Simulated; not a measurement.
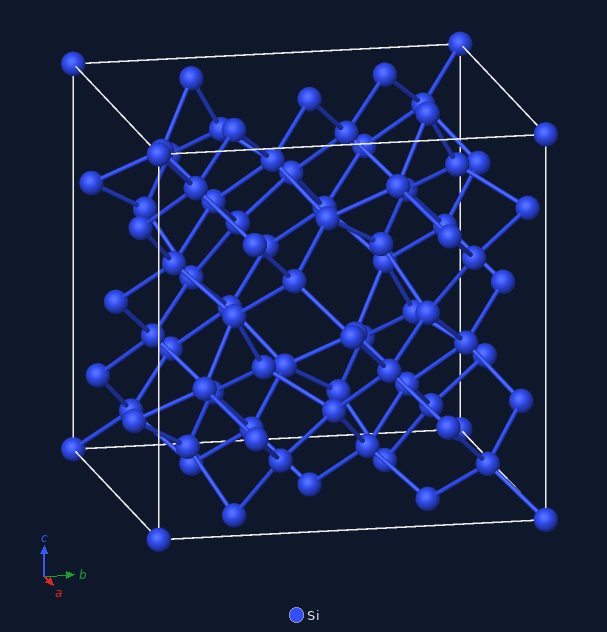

Shown here is a ball-and-stick view of the crystal, taken slightly off an axis. Lines trace the edges of the conventional unit cell. Cell: a = 10.940 Å, b = 10.940 Å, c = 10.940 Å, α = 90.00°, β = 90.00°, γ = 90.00°.

What is this?

- The element is silicon.
- The lattice is face-centred cubic and the space group F-43m (No. 216).
- The cell holds 60 atoms.
- The coordination, counted out to bonding distance, is Si 3 to 4 (mean 3.7).
- The bonds build a three-dimensional framework.

The structure comes from a structure listed in the Materials Project, repeated into a supercell with a point defect put in. Earlier steps of the study may have refined or changed the cell and positions. It was run through an electronic-structure code as a DFT input.

Cost: the PBE path search behind this (15 atoms in its input) took 95 s of wall time on 8 threads of Intel Xeon at 2.5 GHz (Skylake/Cascade Lake), with a peak memory of 1.5 GiB. The host was shared, so the time is rough. The program was a development build.
